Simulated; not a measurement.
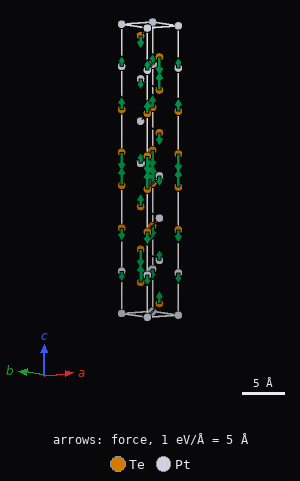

Starting geometry of solid Te$_{4}$Pt$_{3}$ (built on the measured structure type) with the computed forces as green arrows. The picture is a ball-and-stick view of the conventional cell (3 times the calculation's cell), seen from a free direction. Lengths and directions refer to the drawn axes.

These are results of an electronic-structure code, DFT, PBE-D3(BJ), plane waves, PAW, not measurements.

The input:
```yaml
crystal:
  lattice:
    - [1.994, 1.1512364368, 11.7966666667]
    - [-1.994, 1.1512364368, 11.7966666667]
    - [0.0, -2.3024728735, 11.7966666667]
  atoms:
    - { symbol: Te, position: [0.443, 0.443, 0.443] }
    - { symbol: Te, position: [0.557, 0.557, 0.557] }
    - { symbol: Te, position: [0.295, 0.295, 0.295] }
    - { symbol: Te, position: [0.705, 0.705, 0.705] }
    - { symbol: Pt, position: [0.0, 0.0, 0.0] }
    - { symbol: Pt, position: [0.146, 0.146, 0.146] }
    - { symbol: Pt, position: [0.854, 0.854, 0.854] }
kpoints:
  mp_grid: { grid: [6, 6, 6] }
hamiltonian:
  xc: pbe
  dispersion: d3bj
scf:
  occupations: { method: fermi_dirac, width: 0.02 }
relax:
  f_tol: 0.005
  cell: {}
output:
  write_density: true
  write_potential: true
  elf: true
  volumetric_format: npy
```

Command:
```bash
dft run input.yaml --threads 2 --pin off --max-ram 20275MiB --backend cpu --events-out ev --progress --plain --runs-dir out
```

Is this structure relaxed? If not, where do the atoms go?

Answer. It isn't relaxed: the largest force vector, on Te atoms, is 0.48 eV/Å. The atoms end up moving mostly along the starting forces (cosine between the two patterns 0.93). The largest moves relative to the cell, 0.056 Å, are those of Te1 and Te2. Te1 goes along +c. By element the largest moves are Te 0.056 Å, Pt 0.003 Å. The drawn cell changes as follows: a = b 3.988 → 4.006 Å (+0.5 %), c 35.390 → 35.024 Å (−1.0 %); the volume changes by −0.1 %. Some distances before and after: Te1–Pt6 2.637 → 2.612 Å, Te3–Pt5 2.672 → 2.692 Å. The space group stays R-3m (No. 166). After 4 accepted moves (6 points after the start) the energy has fallen by 6.4 meV per atom. The largest force component goes from 0.48 to 0.00051 eV/Å. The pressure goes from −0.22 to 0.00 GPa. The line search rejected the trial step at point 1 of the run, counted from 0. The SCF was repeated once at an unchanged geometry on a basis and grid sized afresh for the cell, which shifted the energy by less than 0.05 meV per atom at most. Cost: 59 s on 2 threads of AMD EPYC 7R13 Processor (Zen 3), on a shared host, peak memory 0.87 GiB.
